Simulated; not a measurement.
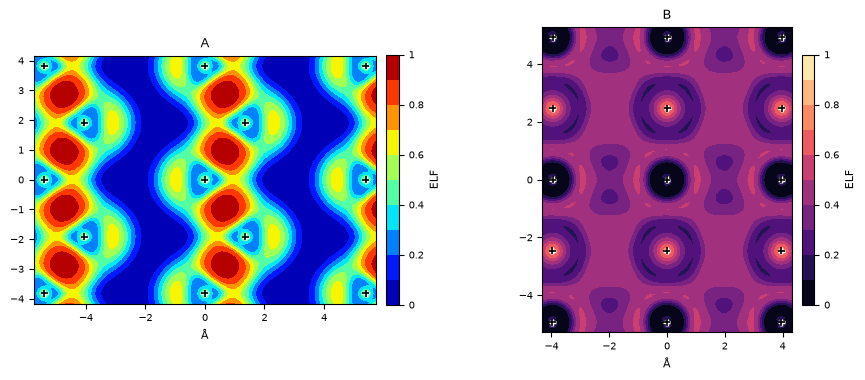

The ELF of 2 systems, each on a plane through atoms (crosses mark nuclei in the plane).

Method: DFT LDA, scalar-relativistic, plane waves, PAW.

System 1: AlNi, the (100) plane of the conventional cell. Space group R-3m; a cell that goes back to a database of computed crystals (as listed there, or changed since), not necessarily the ambient phase; computed pressure about 3 GPa in this cell; computed without spin polarisation.

```xyz
6
Lattice="3.9622 0.0000 -0.0025 -1.9811 3.4314 0.0025 -0.0032 0.0018 4.9333" Properties=species:S:1:pos:R:3 pbc="T T T"
Al   -0.0016    0.0009    2.4666
Al   -0.0005    2.2879    0.8231
Al    1.9785    1.1453    4.1102
Ni    0.0000    0.0000    0.0000
Ni    1.9801    1.1444    1.6436
Ni   -0.0021    2.2888    3.2897
```

System 2: Si, the (011) plane of the conventional cell. Space group Fd-3m; a cell that goes back to a database of computed crystals (as listed there, or changed since), not necessarily the ambient phase.

```xyz
8
Lattice="5.4019 0.0000 0.0000 0.0000 5.4019 0.0000 0.0000 0.0000 5.4019" Properties=species:S:1:pos:R:3 pbc="T T T"
Si    1.3505    1.3505    1.3505
Si    4.0515    4.0515    1.3505
Si    4.0515    1.3505    4.0515
Si    1.3505    4.0515    4.0515
Si    0.0000    0.0000    0.0000
Si    2.7010    2.7010    0.0000
Si    2.7010    0.0000    2.7010
Si    0.0000    2.7010    2.7010
```

Question: Match each panel to its system.

Answer: Panel A is system 2, Si: the plane holds Si. Si–Si (2.34 Å): the ELF peaks at about 0.95 between the atoms, as expected for localised, covalent bonding. Panel B is system 1, AlNi: the plane holds Al and Ni.

Run times: of two timed runs behind this (LDA cell relaxation; inputs of 2 atoms), the shorter needed 0.52 s of wall time and the longer 15 s, on 4 to 8 threads of AMD EPYC 9R45 (Zen 5) or Intel Xeon at 2.7 GHz. Launch command of the longer: `dft run input.yaml --threads 4 --pin off --max-ram 8192MiB --backend cpu --events-out ev --progress --plain --runs-dir out`. The hosts were shared, so the times are rough. The program was a development build.
